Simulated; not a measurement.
Input structure:

```xyz
8
Lattice="3.1805 0.0000 0.0000 0.0000 3.1805 0.0000 0.0000 0.0000 10.9957" Properties=species:S:1:pos:R:3 pbc="T T T"
Ga    1.5902    1.5902    1.6867
Ga    0.0000    0.0000    3.9356
Ga    1.5902    1.5902    6.1846
Ga    0.0000    0.0000    8.4335
N     1.5902    0.0000    2.8112
N     0.0000    1.5902    5.0601
N     1.5902    0.0000    7.3090
N     0.0000    1.5902    0.5622
```

Question: What would you see if this were drawn?

Answer: Formula: GaN. Its lattice is primitive orthorhombic, its space group Pmm2 (No. 25). One cell contains 4 Ga, 4 N, 8 atoms in all. Neighbours within bonding distance: Ga 2 to 4 (mean 3.5) and N 2 to 4 (mean 3.5). The contacts within bonding distance build GaN layers parallel to (001).

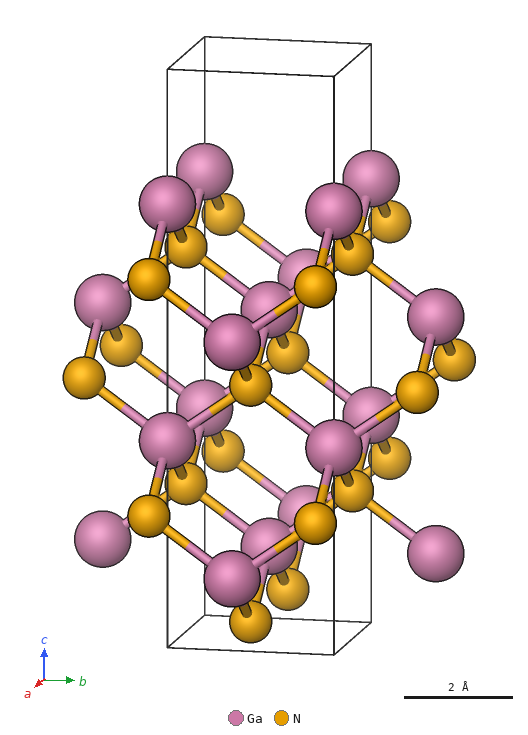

This ball-and-stick model is shown slightly off an axis. The lines enclose the conventional unit cell; boundary atoms appear with their images. Periodic images bonded to atoms of the box are shown as well. Colours: gallium pink, nitrogen orange.

The starting point was a structure listed in the Materials Project. The crystal was then opened or pressed together across a cut. The program was used for an electronic-structure calculation on it.

At this level of theory the run's own cell isn't at rest (forces up to 2.0 eV/Å), so its distances can differ from those at equilibrium, the more so the softer the solid.

Time and hardware: the r2SCAN single point behind this (8 atoms in its input) took 52 s of wall time on 2 threads of Intel Xeon at 2.5 GHz (Skylake/Cascade Lake), with a peak memory of 0.65 GiB. The command was `dft run input.yaml --threads 2 --pin off --max-ram 5120MiB --backend cpu --events-out ev --progress --plain --runs-dir out`. The host was shared with other jobs. The program was a development build.
